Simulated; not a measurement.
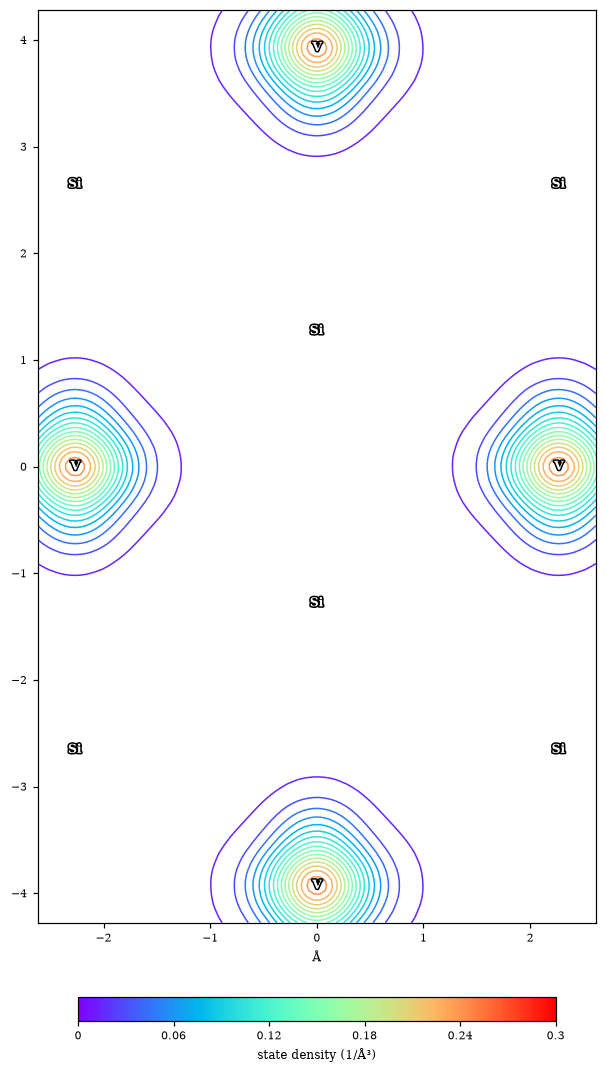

VSi2. Density of the Kohn–Sham states from −1.2 to 0.0 eV about the Fermi level (the filled states just under the Fermi level), scaled to one electron a cell: a map on the (001) plane of the conventional cell.

Space group P6_222; the calculation finds a residual pressure of about 4 GPa at this fixed cell; computed without spin polarisation. The cell comes from a database of computed structures, not from a measurement.

Computed with DFT PBE, scalar-relativistic, plane waves, PAW.

The plotted fields are those of the smooth pseudo-waves, so they aren't physical inside the PAW spheres.

```xyz
9
Lattice="4.5348 0.0000 0.0000 -2.2674 3.9273 0.0000 0.0000 0.0000 6.3189" Properties=species:S:1:pos:R:3 pbc="T T T"
V    -1.1337    1.9636    1.0532
V     1.1337    1.9636    5.2657
V     2.2674    0.0000    3.1595
Si    2.2674    2.6509    3.1595
Si   -1.1621    3.2891    5.2657
Si    1.1621    3.2891    1.0532
Si    0.0000    1.2763    3.1595
Si    3.4295    0.6381    5.2657
Si    1.1053    0.6381    1.0532
```

### Describe these states.

Löwdin projections on the PAW files' atomic orbitals give V 3d (80 %) and Si 3p (20 %). In space (atomic cells sized by Bader volumes) the density divides as V about 65 % and Si about 35 %.

Of two timed runs behind this (inputs of 9 atoms), the shorter took 14 s of wall time and the longer 87 s, on 2 threads of Arm Neoverse V1. Launch command: `dft run input.yaml --threads 2 --pin off --max-ram 4096MiB --backend cpu --events-out ev --progress --plain --runs-dir out`. The hosts were shared with other jobs. The program was a development build.
